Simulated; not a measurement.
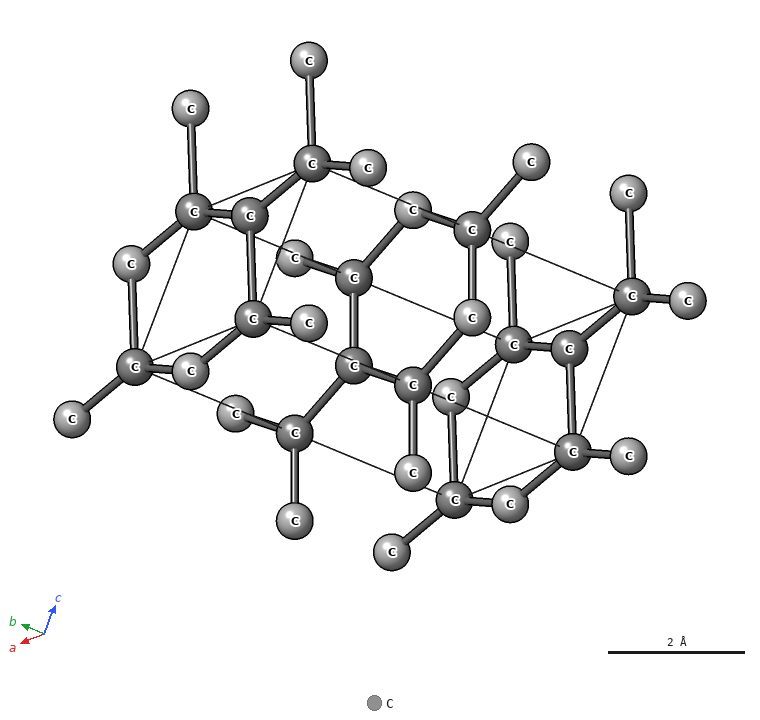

The structure as given in the input (ball-and-stick view of the cell of the calculation, set on other vectors, seen at an oblique angle; neighbours outside the cell are drawn fainter). Near neighbours in the crystal (not all of them lie inside the picture): C has 3 C at 1.24 to 1.70 Å.

Single-point calculation of C

C (4 atoms in the cell), computed with DFT PBE+D3(BJ), scalar-relativistic, plane waves, PAW, no spin polarisation.

The structure derives from an entry of the Crystallography Open Database. It belongs to a series of runs on one base structure; here: atom 3 (C) moved by (-0.200, -0.200) A along x and y. Figures and captions count atoms from 1; the log counts them from 0 in places.

### What the program printed
```
Engine: dft, x86_64-unknown-linux-gnu
Pseudopotentials: kind: paw
Pseudopotential: C, paw, valence charge 4, recommended cutoff 420 eV (normal), C.paw
Functional definition: PBE
  parameter kappa = 0.804
  parameter beta = 0.06672455060314922
  exchange = pbe_x(kappa = kappa, mu = beta*pi^2/3)
  correlation = pbe_c(beta = beta)
Crystal: 4 atoms, lattice volume = 35.458 Å³
Basis set: ecut = 420 eV, 665 PW (Γ), exchange–correlation on 36×36×96 points (8 copies of the dense FFT grid, shifted against one another)
Bands: 12, of which v1, the nominal top of the filled ones, is band 8 counted from 1 (7 counted from 0)
Symmetry: 2 space group operations
Space group: Pm (ITA 6), of the structure as read, at distance tolerance 3.3e-5 Å
k-points: 1450 of 4608 (time reversal used)
Non-local potential: C, projectors of the file, l = 0: 2, l = 1: 2, l = 2: 1
PAW form: soft (Blöchl's): semilocal exchange-correlation on the pseudo side does not see the compensation charge
PAW one-centre angular grid: C, 110 points (default); XC on 64 Gauss nodes
Initial density: superposition of atomic densities (neutral atoms: chi_scale 0, normalization atom), corrected by the library's trained network
Initial wavefunctions: pseudopotential atomic-orbital guess
Functional: x = pbe(κ = 0.804, μ = 0.2195149727645171), c = pbe(β = 0.06672455060314922)
SCF iter   1: F=—  HF=-1002.641387 eV  |F-HF|=—  |Δ(HF+E_count)|=         —  Δρ=7.56e-3  dr2=1.15e-2  ethr=1.77e-3  ⟨swp⟩=5.3  Hψ=97167  notcnv=0
preconditioner: auto → none  [metal: Δε(μ)=0.011 eV  Ē_g=15.294 eV  σ=0.150 eV  W_gap=0.04  n_scr=4 (ndim 8)  ℏωp=24.9 eV  f_vac=0.008  D(μ)=0.15/eV (n_scr^D=0)  sad-step TF]
SCF iter   2: F=—  HF=-1002.641193 eV  |F-HF|=—  |Δ(HF+E_count)|=   1.94e-4  Δρ=4.30e-3  dr2=4.18e-3  ethr=7.20e-5  ⟨swp⟩=1.1  Hψ=29684  notcnv=0
SCF iter   3: F=—  HF=-1002.640756 eV  |F-HF|=—  |Δ(HF+E_count)|=   4.37e-4  Δρ=2.63e-4  dr2=1.92e-5  ethr=2.61e-5  ⟨swp⟩=2.1  Hψ=26991  notcnv=0
SCF iter   4: F=—  HF=-1002.640779 eV  |F-HF|=—  |Δ(HF+E_count)|=   2.33e-5  Δρ=3.46e-5  dr2=2.54e-7  ethr=1.20e-7  ⟨swp⟩=2.1  Hψ=27823  notcnv=0
iter 5 did not close the SCF: its close was put off for the readings that it lacked (scf_convergence_deferred on its scf_iter line)
SCF iter   5: F=-1002.640779 eV  HF=-1002.640779 eV  |F-HF|=4.95e-9  |Δ(HF+E_count)|=   1.63e-7  Δρ=5.89e-6  dr2=6.81e-9  ethr=1.59e-9  ⟨swp⟩=2.1  Hψ=28571  notcnv=0
SCF iter   6: F=-1002.640779 eV  HF=-1002.640779 eV  |F-HF|=1.22e-10  |Δ(HF+E_count)|=   6.41e-9  Δρ=7.67e-7  dr2=1.17e-10  ethr=4.26e-11  ⟨swp⟩=6.3  Hψ=104641  notcnv=0
the search or the solves at the SCF's close seem to have found levels that the self-consistency loop had missed (the run counts 1). By its estimate they hold under 1e-12 electrons; where the run keeps them, the occupations were computed again with them
SCF 1 converged in 6 iterations: F = -1002.640779 eV  dr2 = 1.17e-10
  greatest PAW one-centre occupation: 0.698 electrons in one spin orbital (limit 2), on the C atom at site 0 (counted from 0), in its partial waves of l = 0
SCF converged after 6 iterations
Free energy (F): -1002.640779 eV
Harris-Foulkes:  -1002.640779 eV  (|F-HF|=1.22e-10)
Internal energy: -1002.638922 eV  (E = F + TS)
E sigma→0 (E₀):  -1002.639850 eV
Entropy (-TS):   -0.001858 eV (-0.464 meV/atom)
Fermi energy:    7.078188 eV
--- Per-component energies (eV) ---
  E_band       = -36.616149
  E_kinetic    = 366.607815
  E_local      = -625.669279  (includes V_loc(G=0)·N_el)
  E_nonlocal   = 111.085227
  E_hartree    = 188.734226
  E_xc         = -192.536628
  E_vxc        = -238.384967  (∫ρ·V_xc dr)
  E_paw        = -397.807614  (= ΣΔE_a)
  E_vpaw       = -27.723416  (= ΣTr[D̂ρ^β])
  E_aug_tail   = 0.000032  (compensation charges beyond the density's cutoff)
  E_ewald      = -452.425488
  E_disp       = -0.627212  (pairwise vdW)
  E_smearing   = -0.001858  (= −TS)
  E_closure    = 0.000000  (closes the sum)
  Σ components = -1002.640779   (vs F -1002.640779, Δ=0.00e0)
--- Forces (eV/Å), atoms counted from 1 ---
  atom   1  C     -4.07481705    -9.58408788     0.00000000
  atom   2  C      0.00190950    -0.02722647     0.00000000
  atom   3  C      4.07411615     9.60407428     0.00000000
  atom   4  C     -0.00120746     0.00724251     0.00000000
  max |Σ_I F_I| component: 2.44e-6 eV/Å
--- Stress (GPa, compression-positive) ---
        6.931670      -7.817452       0.000000
       -7.817449      33.743477       0.000000
        0.000000       0.000000       0.176601
  P = ⅓ Tr σ = 13.6172 GPa (136.172 kbar)
--- Band table (eV; the first three rows and the last of 1450) ---
  k-point 0: bands = ["-12.8376", "-12.4727", "-1.6743", "0.0047", "0.2281", "3.9527", "3.9534", "8.5479", "10.0602", "11.2407", "15.3289", "15.3295"]
  k-point 1: bands = ["-12.8299", "-12.4818", "-1.6144", "0.0030", "0.1434", "3.9528", "3.9534", "8.5516", "10.0603", "11.4221", "15.3292", "15.3298"]
  k-point 2: bands = ["-12.8092", "-12.5057", "-1.4418", "-0.1047", "0.0138", "3.9528", "3.9534", "8.5587", "10.0602", "11.9441", "15.3290", "15.3295"]
  k-point 1449: bands = ["-7.9767", "-7.2961", "-6.8504", "-6.2634", "0.5613", "2.0886", "4.5726", "4.5963", "7.9848", "8.6137", "11.3585", "14.3663"]
```

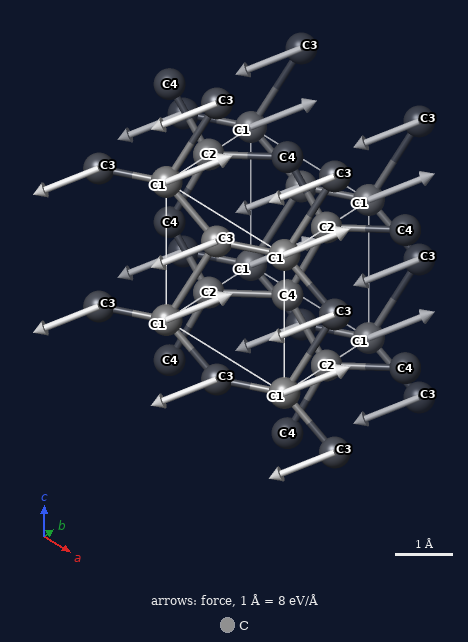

Forces on the atoms as white arrows (ball-and-stick view of the cell of the calculation, set on other vectors, seen slightly off an axis; neighbours outside the cell are drawn fainter; atoms are numbered from 1 in the order of the input); the smallest are left out. The largest act on C3 (10.43 eV/Å); C1 (10.41 eV/Å). The geometry is not a stationary point of this energy.

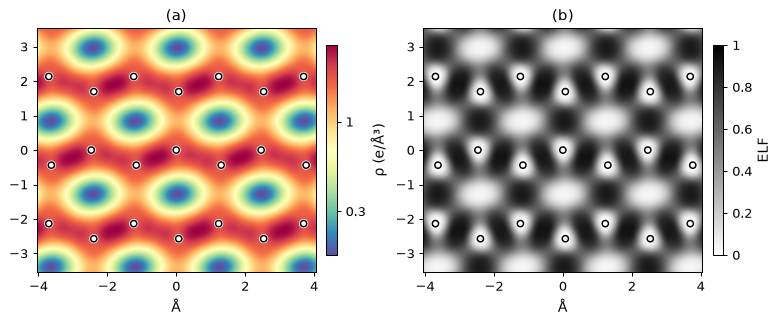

(a) valence electron density; (b) ELF on the (010) plane of the conventional cell. Circles mark the nuclei in the plane (C). Atoms in the plane: C. C–C (1.24 Å): the density is about 2.8 e/Å³ at the midpoint, a local maximum along the line; the ELF peaks at about 0.90 between the atoms (inside overlapping PAW spheres, so only a guide); a double or triple bond. C–C (1.38 Å): ρ at the midpoint is about 2.2 e/Å³, a local maximum along the line; the ELF peaks at about 0.95 between the atoms, which marks localised, shared-pair bonding. Away from the nuclei the density in this plane falls to 0.17 e/Å³ at its lowest. The fields are those of the smooth PAW valence density.

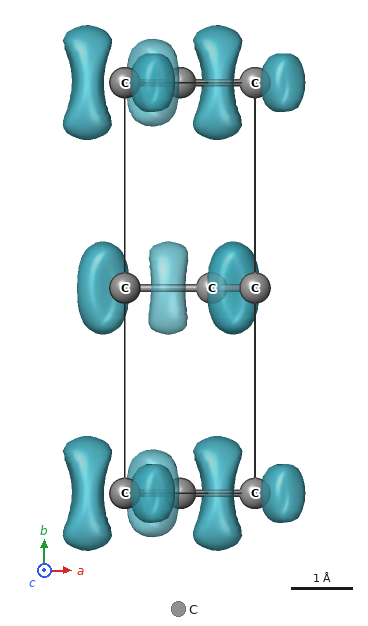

Isosurface of the ELF at 0.75 (cyan), seen along the c axis. Only the valence region is drawn (cores and ρ < 0.01 e/Å³ removed). Sticks mark near contacts. The outline is the cell set on symmetry axes. Along the contacts the grid gives the following. C–C (1.24 Å): the ELF peaks at about 0.90 between the atoms (inside overlapping PAW spheres, so only a guide) (a multiple bond by its length, whose ELF region spreads away from the axis). C–C (1.38 Å): the ELF peaks at about 0.95 between the atoms (localised, shared-pair bonding).

This output came from the following input.

### Input
```yaml
crystal:
  lattice:
    - [2.4649796655, 0.0, 0.0]
    - [-1.2324898327, 2.1347350101, 0.0]
    - [0.0, 0.0, 6.7384326307]
  atoms:
    - { symbol: C, position: [0.0, 0.0, 0.0025] }
    - { symbol: C, position: [0.0, 0.0, 0.5025] }
    - { symbol: C, position: [0.2053525397, 0.5729782233, 0.0025] }
    - { symbol: C, position: [0.6666666667, 0.3333333333, 0.5025] }
basis:
  ecutwfc: 420
kpoints:
  mp_grid: { grid: [24, 24, 8] }
hamiltonian:
  xc: pbe
  dispersion: d3bj
scf:
  occupations: { method: gaussian, width: 0.15 }
output:
  forces: true
  stress: true
  eigenvalues: true
  write_density: true
  write_potential: true
  elf: true
  volumetric_format: npy
```

Launched with:
```bash
dft run input.yaml --threads 2 --pin off --max-ram 5120MiB --backend cpu --events-out ev --progress --plain --runs-dir out
```

### Summary

```tsv
quantity	value
outcome	converged
space group (tolerance 0.01 Å)	Pm (6)
electrons treated	16
free energy	−1002.6408 eV
Fermi energy	7.078 eV
gap on the k-point mesh	none (metallic)
pressure	13.62 GPa
largest force (length of the vector)	10.432 eV/Å
hardware	2 threads of Intel Xeon @ 2.50GHz (Skylake/Cascade Lake), 32 GiB of memory available, shared host
wall time	44 s (CPU time 86 s)
peak memory	1 GiB
```
